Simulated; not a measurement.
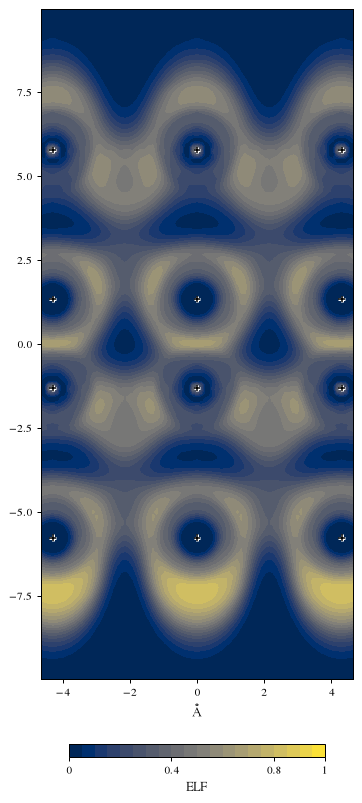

The electron localisation function on a plane through atoms (crosses mark nuclei in the plane).

All numbers below come from DFT PBEsol, scalar-relativistic, plane waves, PAW.

Candidates:
A. Au, a = 4.08 Å, b = 4.08 Å, c = 4.08 Å, α = 90.00°, β = 90.00°, γ = 90.00°. Space group Fm-3m; computed without spin polarisation.
B. GaSb (slab), a = 4.31 Å, b = 4.31 Å, c = 26.55 Å, α = 90.00°, β = 90.00°, γ = 120.00°. Not relaxed (largest force component 0.5 eV/Å).

Question: Which candidate gave the map?

Answer: Candidate B: GaSb on the (010) plane of the calculation cell, a cut from vacuum to vacuum, which holds Sb and Ga. Ga–Sb (2.66 Å): the ELF peaks at about 0.70 between the atoms.

Of two timed runs behind this, the shorter took 6.5 s of wall time and the longer 37 s, on 1 to 2 threads of Intel Xeon Platinum 8259CL (Skylake/Cascade Lake) or Intel Xeon Platinum 8488C (Sapphire Rapids). Shared hosts; development build.
